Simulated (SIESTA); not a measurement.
# Energy of HfO₂ along an even scaling of the cell

System: HfO₂ (Fm-3m, 3 atoms in the cell).
Method: Kohn-Sham DFT of a periodic cell, PBEsol, PseudoDojo 0.4 standard, converted to PSML, no spin polarisation (SIESTA 5.4.2).

The 7 runs differ only in the geometry, by an even scaling of the cell at fixed fractional positions. The structure derives from an entry of the Crystallography Open Database.

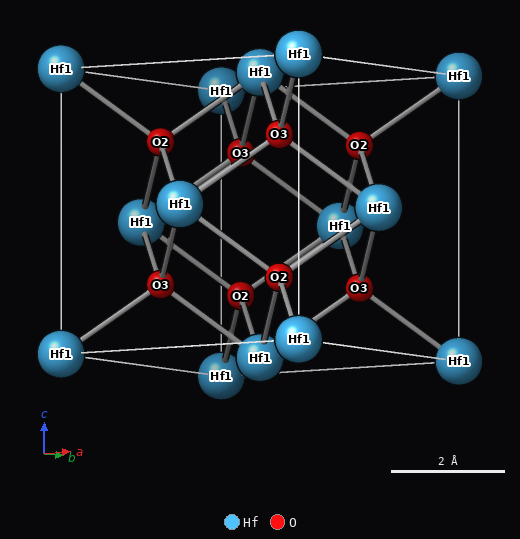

Figure 1. The structure of run 4 (ball-and-stick view of the cell 4 times as large as that of the calculation, set on its symmetry axes, seen at an oblique angle; atoms are numbered from 1 in the order of the input). An atom can appear more than once, as a periodic image.

**Input of run 4**
```
SystemName                      HfO2
SystemLabel                     HfO2
NumberOfSpecies                 2
NumberOfAtoms                   3
%block ChemicalSpeciesLabel
  1  72 Hf
  2   8 O
%endblock ChemicalSpeciesLabel

LatticeConstant                 1.0 Ang
%block LatticeVectors
     0.0000000000     2.5575000000     2.5575000000
     2.5575000000     0.0000000000     2.5575000000
     2.5575000000     2.5575000000     0.0000000000
%endblock LatticeVectors
AtomicCoordinatesFormat         Fractional
%block AtomicCoordinatesAndAtomicSpecies
     0.0000000000     0.0000000000     0.0000000000  1  Hf
     0.7500000000     0.7500000000     0.7500000000  2  O
     0.2500000000     0.2500000000     0.2500000000  2  O
%endblock AtomicCoordinatesAndAtomicSpecies

%block kgrid.MonkhorstPack
    9   0   0  0.0
    0   9   0  0.0
    0   0   9  0.0
%endblock kgrid.MonkhorstPack
XC.Functional                   GGA
XC.Authors                      PBEsol
PAO.BasisSize                   DZP
PAO.EnergyShift                 0.003 Ry
Mesh.Cutoff                     800 Ry
OccupationFunction              FD
ElectronicTemperature           0.05 eV
MaxSCFIterations                120
SCF.MustConverge                false
SCF.Mixer.Method                Pulay
SCF.Mixer.Weight                0.25
SCF.Mixer.History               8
SCF.DM.Tolerance                5.0e-05
SCF.H.Tolerance                 1.0e-03 eV
WriteForces                     true
Charge.Mulliken                 end
%block PAO.Basis
  Hf 5
  n=5 0 2
    3.241 0.000
  n=6 0 2
    8.114 0.000
  n=5 1 2
    3.929 0.000
  n=6 1 1
    8.114
  n=5 2 2
    7.842 0.000
%endblock PAO.Basis
```

Command:
```bash
siesta < HfO2.fdf > HfO2.out 2>&1
```

Lattice vectors (Å) and fractional positions of run 4:
```
   0.000000    2.557500    2.557500
   2.557500    0.000000    2.557500
   2.557500    2.557500    0.000000
Hf  0.000000  0.000000  0.000000
O   0.750000  0.750000  0.750000
O   0.250000  0.250000  0.250000
```

Run 5 differs from it as follows:
```diff
-     0.0000000000     2.5575000000     2.5575000000
-     2.5575000000     0.0000000000     2.5575000000
-     2.5575000000     2.5575000000     0.0000000000
+     0.0000000000     2.5744375797     2.5744375797
+     2.5744375797     0.0000000000     2.5744375797
+     2.5744375797     2.5744375797     0.0000000000
```

**Results, with one run withheld**

| run | volume per atom (Å³) | free energy per atom, from the lowest run given (meV) | pressure (GPa) | gap on the mesh (eV) |
| --- | --- | --- | --- | --- |
| 1 | 10.483 | 6.98 | 7.91 | 3.74 |
| 2 | 10.706 | 0.00 | 2.13 | 3.70 |
| 3 | 10.929 | 0.71 | −3.08 | 3.66 |
| 4 | 11.152 | 8.67 | −8.09 | 3.61 |
| 5 | 11.375 | ? | ? | ? |
| 6 | 11.598 | 42.50 | −16.02 | 3.50 |
| 7 | 11.821 | 67.35 | −19.58 | 3.45 |

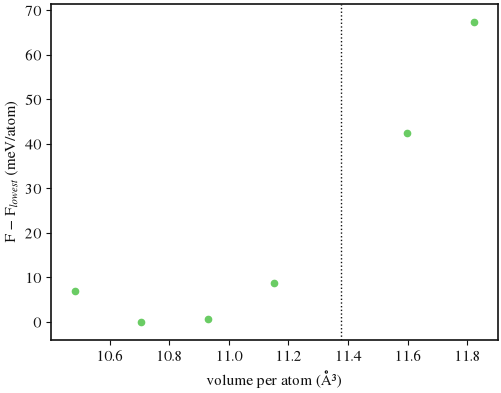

Figure 2. Free energy per atom of the runs given; the dotted line marks run 5.

Estimate the energy of run 5 from the others.

A cubic polynomial in V^(−2/3) (the Birch–Murnaghan form), fitted to the 6 runs given, misses them by at most 0.07 meV per atom. With x = V^(−2/3) − 0.20098 Å⁻², it reads F = 6.1447 − 3557.3 x + 4.6731e+05 x² + 3.822e+05 x³ (meV per atom). At run 5 it gives 22.75 meV per atom, and the run itself gives 22.77. The slope of the fit gives a pressure −dF/dV of −12.25 GPa there, and the run prints −12.19 GPa. The two needn't agree exactly: the fit is approximate, and the printed stress carries an error of its own. The fit has its minimum at 10.792 Å³ per atom, where V d²F/dV² gives 261 GPa: the bulk modulus at this level, since symmetry fixes the shape and the positions. The gap on the mesh goes, without turning, from 3.74 eV in run 1 to 3.45 eV in run 7; run 5 has 3.55 eV. These are gaps of this functional on this mesh, which can miss the band edges; they aren't the measured gap.

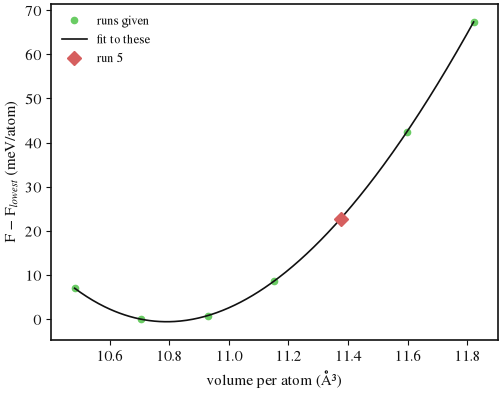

Figure 3. The fit and the withheld run.

**Some lines of the output (run 5)**
```
[...]
outcell: Cell volume (Ang**3)        :     34.1253
stepf: Fermi-Dirac step function
siesta: Etot    =     -2429.179415
siesta: FreeEng =     -2429.179415
        iscf     Eharris(eV)        E_KS(eV)     FreeEng(eV)     dDmax    Ef(eV) dHmax(eV)
siesta: E_KS(eV) =            -2436.5748
siesta: E_KS - E_eggbox =     -2436.5748
siesta: Etot    =     -2436.574753
siesta: FreeEng =     -2436.574753
siesta:         Fermi =      -4.728691
siesta: Cell volume =         34.125348 Ang**3
    Orbital volume contribution        =           2.097108 eV
```

Notes: Points of doubt noted for this run: mulliken charges of long orbitals. Spin–orbit coupling is left out, which matters for Hf. With a small basis of atomic orbitals these values can differ much from converged plane-wave results.

Timing: 7 timed runs behind this (PBEsol single point; inputs of 3 atoms) took 56 to 65 s of wall time each (median 59 s), on one thread of Arm Neoverse V1. The hosts were shared, so the times are rough.
